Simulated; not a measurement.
# Run report: Ni8H, geometry relaxation (part 1 of 3)

Ni8H (slab, 9 atoms in the cell), computed with DFT PBE+D3(BJ), scalar-relativistic, plane waves, PAW, spin-polarised.

The structure derives from an entry of the Crystallography Open Database. The input holds or restrains some coordinates. Figures and captions count atoms from 1; the log counts them from 0 in places.

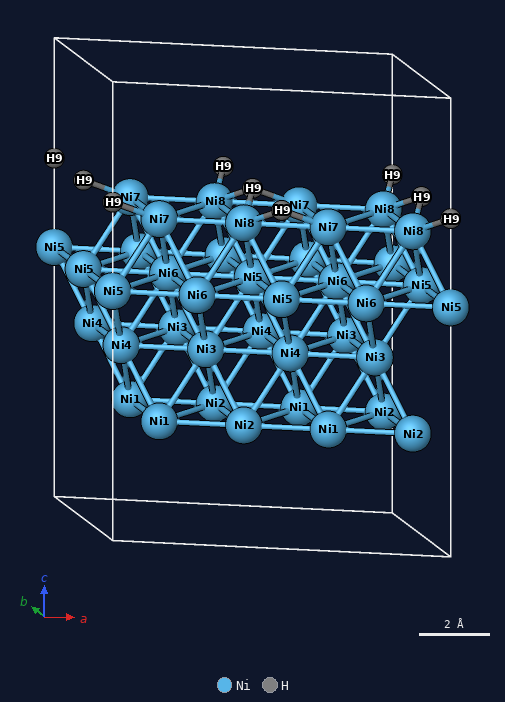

Fig. 1: The input geometry (ball-and-stick view of the 2 × 2 repeat of the cell, with the vacuum cut short, seen slightly off an axis; atoms are numbered from 1 in the order of the input). An atom can appear more than once, as a periodic image.

Input:
```yaml
crystal:
  lattice:
    - [4.9188979676, 0.0, 0.0]
    - [-1.2297244919, 2.1299452993, 0.0]
    - [0.0, 0.0, 25.0243950587]
  atoms:
    - { symbol: Ni, position: [0.3333333333, 0.3333333333, 0.3396685506], spin: 0.77 }
    - { symbol: Ni, position: [0.8333333333, 0.3333333333, 0.3396685506], spin: 0.77 }
    - { symbol: Ni, position: [0.6666666667, 0.6666666667, 0.4199155129], spin: 0.77 }
    - { symbol: Ni, position: [0.1666666667, 0.6666666667, 0.4199155129], spin: 0.77 }
    - { symbol: Ni, position: [0.0, 0.0, 0.5001624752], spin: 0.77 }
    - { symbol: Ni, position: [0.5, 0.0, 0.5001624752], spin: 0.77 }
    - { symbol: Ni, position: [0.3333333333, 0.3333333333, 0.5804094375], spin: 0.77 }
    - { symbol: Ni, position: [0.8333333333, 0.3333333333, 0.5804094375], spin: 0.77 }
    - { symbol: H, position: [0.0, 0.0, 0.6059844813], spin: 1.0 }
basis:
  ecutwfc: 420
kpoints:
  mp_grid: { grid: [7, 13, 1] }
hamiltonian:
  xc: pbe
  dispersion: d3bj
scf:
  occupations: { method: gaussian, width: 0.1 }
output:
  forces: true
  eigenvalues: true
  populations: true
  write_density: true
  write_potential: true
  elf: true
  volumetric_format: npy
magnetization:
  spin_polarized: true
relax:
  adjacent_minimum: "off"
  f_tol: 0.03
  max_steps: 70
  constraints: [{ sites: [0, 1, 2, 3] }]
efield:
  axis: 3
  dipole_correction: true
```

Run as:
```bash
dft run input.yaml --threads 4 --pin off --max-ram 10240MiB --backend cpu --events-out ev --progress --plain --runs-dir out
```

Log:
```
Warning: crystal.symmetry: narrowed to the stabiliser of the k-point mesh — unitary ops 2 → 1; excluded 1 operation that carries a point of the 7×13×1 mesh (shift [0, 0, 0]) off the mesh (the run samples exactly the mesh kpoints.mp_grid names, as under crystal.symmetry.detect: false, and its converged state has the mesh's symmetry, not the crystal's; ε∞, the Born charges and the force constants of a linear response (`dielectric:` by the response, `phonons.method: dfpt`) are averaged over those of the crystal's operations that the state keeps within a tolerance, where `mesh_tensors`, `unaveraged_element` or `gamma_mean_max_change_ev_ang2` stands beside them; a row that `dielectric.field_direction` solves alone is averaged likewise, with nothing beside; a Γ-centred mesh of equal divisions is mapped onto itself by every operation and keeps the whole group, as does a half-shifted one under kpoints.further_shifts: images)
Engine: dft, aarch64-unknown-linux-gnu
Pseudopotentials: kind: paw
Pseudopotential: Ni, paw, valence charge 18, recommended cutoff 420 eV (normal), Ni.paw
Pseudopotential: H, paw, valence charge 1, recommended cutoff 420 eV (normal), H.paw
Functional definition: PBE
  parameter kappa = 0.804
  parameter beta = 0.06672455060314922
  exchange = pbe_x(kappa = kappa, mu = beta*pi^2/3)
  correlation = pbe_c(beta = beta)
Crystal: 9 atoms, lattice volume = 262.180 Å³
Basis set: ecut = 420 eV, 5065 PW (Γ), exchange–correlation on 72×36×360 points (8 copies of the dense FFT grid, shifted against one another)
Bands: 92, of which v1, the nominal top of the filled ones, is band 73 counted from 1 (72 counted from 0)
Symmetry: 1 space group operations
k-points: 46 of 91 (time reversal used)
Non-local potential: Ni, projectors of the file, l = 0: 3, l = 1: 2, l = 2: 3, l = 3: 1
Non-local potential: H, projectors of the file, l = 0: 2, l = 1: 1
PAW form: soft (Blöchl's): semilocal exchange-correlation on the pseudo side does not see the compensation charge
PAW one-centre angular grid: Ni, 590 points (default); XC on 64 Gauss nodes
PAW one-centre angular grid: H, 110 points (default); XC on 64 Gauss nodes
Initial density: superposition of atomic densities (neutral atoms: chi_scale 0, normalization atom)
Starting moments: Σ|m| = 7.16 μB on 9 of 9 sites
Initial wavefunctions: pseudopotential atomic-orbital guess
Functional: x = pbe(κ = 0.804, μ = 0.2195149727645171), c = pbe(β = 0.06672455060314922)
SCF iter   1: F=—  HF=-46725.391206 eV  |F-HF|=—  |Δ(HF+E_count)|=         —  Δρ=3.50e-2 (↑1.53e-2 ↓3.50e-2)  dr2=5.91e0  dr2_m=7.03e-1  M=6.333 μB ∫|m|=6.649 μB  β_m=1.00  ethr=3.10e-3  p=0.000 e·Å  D=3.05e-7 V/Å  ΔV_dip=-0.00 eV  dr2_dipole=3.89e-4  V_vac-E_F(+/−)=7.22/7.22 eV  ⟨swp⟩=10.5  Hψ=44704  notcnv=0  defer=328
Mixer restart at iter 1: flushing history
efield: sawtooth ramp at fractional position 0.9228 (placed from the atoms, in the widest stretch of the axis that holds none; the zero of the levels goes with the place), width 0.1000; the density the first Hamiltonian is built on has a dipole p = 0.000 e·Å; the dipole correction subtracts the counter field D = 3.05e-7 V/Å, which shifts the + side's vacuum level by -0.00 eV against the − side's; the planar-averaged density in the ramp window peaks in size at 8.0e-6 e/Å³
preconditioner: auto → LDOS  [metal: Δε(μ)=0.005 eV  Ē_g=7.999 eV  σ=0.100 eV  W_gap=0.03  n_scr=48 (ndim 8)  ℏωp=20.6 eV  f_vac=0.616  D(μ)=15.00/eV (n_scr^D=166)]
spin=Collinear: LDOS preconditioning applied to the charge; magnetization (m = ρ↑ − ρ↓) channel mixes plain (no charge-response kernel on spin).
SCF iter   2: F=—  HF=-46727.391540 eV  |F-HF|=—  |Δ(HF+E_count)|=    2.00e0  Δρ=1.42e-2 (↑1.16e-2 ↓1.42e-2)  dr2=1.14e0  dr2_m=3.95e-2  M=5.903 μB ∫|m|=6.553 μB  β_m=0.32  ethr=3.10e-3  p=-0.001 e·Å  D=-7.24e-4 V/Å  ΔV_dip=0.02 eV  dr2_dipole=2.59e-3  V_vac-E_F(+/−)=6.43/6.42 eV  ⟨swp⟩=2.6  Hψ=16441  notcnv=0  defer=974
density mixer auto → msr1: a metal under ldos (density of states about μ 3.44 of a free-electron gas's, 48 screened modes)
SCF iter   3: F=—  HF=-46730.327007 eV  |F-HF|=—  |Δ(HF+E_count)|=    2.94e0  Δρ=9.74e-3 (↑5.14e-3 ↓9.74e-3)  dr2=3.53e-1  dr2_m=3.81e-2  M=5.753 μB ∫|m|=6.426 μB  β_m=0.51  ethr=7.85e-4  p=-0.000 e·Å  D=-5.81e-5 V/Å  ΔV_dip=0.00 eV  dr2_dipole=1.22e-3  V_vac-E_F(+/−)=5.98/5.98 eV  ⟨swp⟩=2.6  Hψ=13749  notcnv=0  defer=987
SCF iter   4: F=—  HF=-46733.599209 eV  |F-HF|=—  |Δ(HF+E_count)|=    3.27e0  Δρ=1.00e-2 (↑3.92e-3 ↓1.00e-2)  dr2=2.37e-1  dr2_m=5.75e-2  M=5.320 μB ∫|m|=6.117 μB  β_m=0.76  ethr=2.43e-4  p=0.005 e·Å  D=3.21e-3 V/Å  ΔV_dip=-0.08 eV  dr2_dipole=3.96e-3  V_vac-E_F(+/−)=5.34/5.42 eV  ⟨swp⟩=2.7  Hψ=14685  notcnv=0  defer=1004
SCF iter   5: F=—  HF=-46734.364350 eV  |F-HF|=—  |Δ(HF+E_count)|=         —  Δρ=8.29e-3 (↑6.83e-3 ↓8.29e-3)  dr2=8.29e-2  dr2_m=1.23e-1  M=4.731 μB ∫|m|=5.455 μB  β_m=0.76  ethr=1.64e-4  p=0.000 e·Å  D=1.05e-4 V/Å  ΔV_dip=-0.00 eV  dr2_dipole=6.92e-3  V_vac-E_F(+/−)=5.10/5.10 eV  ⟨swp⟩=2.7  Hψ=17490  notcnv=0  defer=1008
SCF iter   6: F=—  HF=-46734.350791 eV  |F-HF|=—  |Δ(HF+E_count)|=   1.36e-2  Δρ=3.79e-3 (↑2.62e-3 ↓3.79e-3)  dr2=2.55e-2  dr2_m=1.74e-2  M=4.646 μB ∫|m|=5.334 μB  β_m=0.88  ethr=5.72e-5  p=0.002 e·Å  D=1.68e-3 V/Å  ΔV_dip=-0.04 eV  dr2_dipole=8.83e-4  V_vac-E_F(+/−)=5.12/5.17 eV  ⟨swp⟩=2.3  Hψ=15469  notcnv=0  defer=1020
SCF iter   7: F=—  HF=-46734.365064 eV  |F-HF|=—  |Δ(HF+E_count)|=   1.43e-2  Δρ=3.85e-3 (↑2.67e-3 ↓3.85e-3)  dr2=6.58e-2  dr2_m=1.96e-3  M=4.652 μB ∫|m|=5.340 μB  β_m=0.72  ethr=1.76e-5  p=-0.004 e·Å  D=-3.04e-3 V/Å  ΔV_dip=0.08 eV  dr2_dipole=2.14e-3  V_vac-E_F(+/−)=5.10/5.03 eV  ⟨swp⟩=2.5  Hψ=15898  notcnv=0  defer=1014
SCF iter   8: F=—  HF=-46734.349684 eV  |F-HF|=—  |Δ(HF+E_count)|=   1.54e-2  Δρ=1.18e-3 (↑1.18e-3 ↓1.14e-3)  dr2=9.07e-3  dr2_m=1.63e-4  M=4.627 μB ∫|m|=5.309 μB  β_m=0.55  ethr=1.76e-5  p=0.001 e·Å  D=6.36e-4 V/Å  ΔV_dip=-0.02 eV  dr2_dipole=3.16e-4  V_vac-E_F(+/−)=5.08/5.10 eV  ⟨swp⟩=2.1  Hψ=15536  notcnv=0  defer=1020
SCF iter   9: F=—  HF=-46734.347073 eV  |F-HF|=—  |Δ(HF+E_count)|=   2.61e-3  Δρ=3.06e-4 (↑2.37e-4 ↓3.06e-4)  dr2=2.92e-4  dr2_m=9.00e-5  M=4.621 μB ∫|m|=5.304 μB  β_m=0.63  ethr=6.25e-6  p=-0.000 e·Å  D=-2.08e-4 V/Å  ΔV_dip=0.01 eV  dr2_dipole=2.13e-5  V_vac-E_F(+/−)=5.10/5.09 eV  ⟨swp⟩=2.5  Hψ=14442  notcnv=0  defer=1020
SCF iter  10: F=—  HF=-46734.347116 eV  |F-HF|=—  |Δ(HF+E_count)|=   4.28e-5  Δρ=1.25e-4 (↑9.75e-5 ↓1.25e-4)  dr2=6.88e-5  dr2_m=1.16e-5  M=4.620 μB ∫|m|=5.304 μB  β_m=0.73  ethr=2.01e-7  p=-0.001 e·Å  D=-3.66e-4 V/Å  ΔV_dip=0.01 eV  dr2_dipole=5.97e-6  V_vac-E_F(+/−)=5.10/5.09 eV  ⟨swp⟩=2.8  Hψ=16230  notcnv=0  defer=1020
SCF iter  11: F=—  HF=-46734.347140 eV  |F-HF|=—  |Δ(HF+E_count)|=   2.39e-5  Δρ=8.12e-5 (↑4.13e-5 ↓8.12e-5)  dr2=2.77e-5  dr2_m=1.71e-6  M=4.620 μB ∫|m|=5.303 μB  β_m=0.62  ethr=4.74e-8  p=-0.001 e·Å  D=-3.87e-4 V/Å  ΔV_dip=0.01 eV  dr2_dipole=2.94e-7  V_vac-E_F(+/−)=5.10/5.09 eV  ⟨swp⟩=2.3  Hψ=14676  notcnv=0  defer=1020
SCF iter  12: F=-46734.347119 eV  HF=-46734.347134 eV  |F-HF|=1.47e-5  |Δ(HF+E_count)|=   5.62e-6  Δρ=3.96e-5 (↑3.30e-5 ↓3.96e-5)  dr2=1.36e-5  dr2_m=9.42e-7  M=4.620 μB ∫|m|=5.303 μB  ethr=1.55e-8  p=-0.001 e·Å  D=-3.64e-4 V/Å  ΔV_dip=0.01 eV  dr2_dipole=2.41e-6  V_vac-E_F(+/−)=5.10/5.09 eV  ⟨swp⟩=21.9  Hψ=92107  notcnv=0
SCF 1 converged in 12 iterations: F = -46734.347119 eV  dr2 = 1.36e-5
  greatest PAW one-centre occupation: 1.001 electrons in one spin orbital (limit 2), on the Ni atom at site 0 (counted from 0), in its partial waves of l = 1
relax step   1: F+E_penalty+E_count = -46734.34711945 eV  Δ(F+E_penalty+E_count) = +0.000e0 eV  max|allowed force component| = 1.353e0 eV/Å  Δτ_max = 0.0000 Å  (12 SCF iters, dr2 threshold 2.25e-5 eV, accepted)
Initial density: handed on by an earlier stage of this run
Starting moments: Σ|m| = 7.16 μB on 9 of 9 sites; this step starts from the density that it was given
Initial wavefunctions: those handed on with the density
iter 1 solved again at ethr=1.87e-5 eV; its pass at ethr=3.10e-3 eV (dr2=2.71e-2 eV) is discarded
SCF iter   1: F=—  HF=-46734.428807 eV  |F-HF|=—  |Δ(HF+E_count)|=         —  Δρ=4.23e-3 (↑2.09e-3 ↓4.23e-3)  dr2=2.90e-2  dr2_m=1.99e-2  M=4.673 μB ∫|m|=5.370 μB  β_m=1.00  ethr=1.87e-5  p=-0.001 e·Å  D=-3.65e-4 V/Å  ΔV_dip=0.01 eV  dr2_dipole=3.65e-3  V_vac-E_F(+/−)=5.11/5.10 eV  ⟨swp⟩=2.4  Hψ=27127  notcnv=0  defer=1023
efield: sawtooth ramp at fractional position 0.9228 (handed on by an earlier solve), width 0.1000; the density the first Hamiltonian is built on has a dipole p = -0.001 e·Å; the dipole correction subtracts the counter field D = -3.65e-4 V/Å, which shifts the + side's vacuum level by +0.01 eV against the − side's; the planar-averaged density in the ramp window peaks in size at 3.9e-6 e/Å³
preconditioner: auto → LDOS  [metal: Δε(μ)=0.003 eV  Ē_g=7.791 eV  σ=0.100 eV  W_gap=0.02  n_scr=48 (ndim 8)  ℏωp=20.6 eV  f_vac=0.627  D(μ)=13.01/eV (n_scr^D=120)]
spin=Collinear: LDOS preconditioning applied to the charge; magnetization (m = ρ↑ − ρ↓) channel mixes plain (no charge-response kernel on spin).
SCF iter   2: F=—  HF=-46734.466265 eV  |F-HF|=—  |Δ(HF+E_count)|=   3.75e-2  Δρ=1.50e-3 (↑7.74e-4 ↓1.50e-3)  dr2=1.07e-2  dr2_m=6.12e-4  M=4.670 μB ∫|m|=5.349 μB  β_m=0.34  ethr=1.87e-5  p=-0.002 e·Å  D=-1.27e-3 V/Å  ΔV_dip=0.03 eV  dr2_dipole=1.99e-3  V_vac-E_F(+/−)=5.13/5.10 eV  ⟨swp⟩=3.0  Hψ=12778  notcnv=0  defer=1025
density mixer auto → msr1: a metal under ldos (density of states about μ 3.39 of a free-electron gas's, 48 screened modes)
SCF iter   3: F=—  HF=-46734.467271 eV  |F-HF|=—  |Δ(HF+E_count)|=   1.01e-3  Δρ=8.28e-4 (↑8.28e-4 ↓5.92e-4)  dr2=3.99e-3  dr2_m=3.36e-4  M=4.666 μB ∫|m|=5.348 μB  β_m=0.53  ethr=7.39e-6  p=-0.003 e·Å  D=-1.76e-3 V/Å  ΔV_dip=0.04 eV  dr2_dipole=7.85e-4  V_vac-E_F(+/−)=5.14/5.10 eV  ⟨swp⟩=2.5  Hψ=10445  notcnv=0  defer=1025
SCF iter   4: F=—  HF=-46734.468306 eV  |F-HF|=—  |Δ(HF+E_count)|=   1.04e-3  Δρ=7.09e-4 (↑3.96e-4 ↓7.09e-4)  dr2=1.27e-3  dr2_m=2.64e-4  M=4.669 μB ∫|m|=5.354 μB  β_m=0.45  ethr=2.75e-6  p=-0.002 e·Å  D=-1.15e-3 V/Å  ΔV_dip=0.03 eV  dr2_dipole=6.42e-7  V_vac-E_F(+/−)=5.12/5.09 eV  ⟨swp⟩=2.3  Hψ=11748  notcnv=0  defer=1025
SCF iter   5: F=—  HF=-46734.468220 eV  |F-HF|=—  |Δ(HF+E_count)|=   8.63e-5  Δρ=3.36e-4 (↑1.85e-4 ↓3.36e-4)  dr2=2.05e-4  dr2_m=1.56e-4  M=4.667 μB ∫|m|=5.353 μB  β_m=0.72  ethr=8.79e-7  p=-0.002 e·Å  D=-1.17e-3 V/Å  ΔV_dip=0.03 eV  dr2_dipole=5.47e-5  V_vac-E_F(+/−)=5.12/5.09 eV  ⟨swp⟩=2.0  Hψ=12162  notcnv=0  defer=1025
SCF iter   6: F=—  HF=-46734.468302 eV  |F-HF|=—  |Δ(HF+E_count)|=   8.24e-5  Δρ=2.43e-4 (↑1.43e-4 ↓2.43e-4)  dr2=1.86e-4  dr2_m=2.00e-5  M=4.670 μB ∫|m|=5.356 μB  β_m=0.73  ethr=1.41e-7  p=-0.001 e·Å  D=-9.10e-4 V/Å  ΔV_dip=0.02 eV  dr2_dipole=1.69e-7  V_vac-E_F(+/−)=5.12/5.09 eV  ⟨swp⟩=2.6  Hψ=13511  notcnv=0  defer=1025
SCF iter   7: F=—  HF=-46734.468274 eV  |F-HF|=—  |Δ(HF+E_count)|=   2.81e-5  Δρ=6.97e-5 (↑6.97e-5 ↓6.95e-5)  dr2=3.42e-5  dr2_m=7.85e-7  M=4.669 μB ∫|m|=5.356 μB  β_m=0.58  ethr=1.28e-7  p=-0.001 e·Å  D=-7.90e-4 V/Å  ΔV_dip=0.02 eV  dr2_dipole=2.63e-6  V_vac-E_F(+/−)=5.11/5.09 eV  ⟨swp⟩=2.0  Hψ=12104  notcnv=0  defer=1025
SCF iter   8: F=-46734.468263 eV  HF=-46734.468265 eV  |F-HF|=1.92e-6  |Δ(HF+E_count)|=   9.11e-6  Δρ=3.10e-5 (↑1.42e-5 ↓3.10e-5)  dr2=3.76e-6  dr2_m=5.09e-7  M=4.670 μB ∫|m|=5.356 μB  ethr=2.36e-8  p=-0.001 e·Å  D=-8.43e-4 V/Å  ΔV_dip=0.02 eV  dr2_dipole=5.29e-7  V_vac-E_F(+/−)=5.11/5.09 eV  ⟨swp⟩=19.1  Hψ=89402  notcnv=0
SCF 2 converged in 8 iterations: F = -46734.468263 eV  dr2 = 3.76e-6
[... from here on the iterations of each SCF are left out, up to the last one ...]
```

Run time: a run of the PBE+D3(BJ) relaxation behind this (9 atoms in its input) took 3.7 min of wall time on 4 threads of Intel Xeon 6975P-C (Granite Rapids), with a peak memory of 1.9 GiB. The host was shared, and the program was a development build.
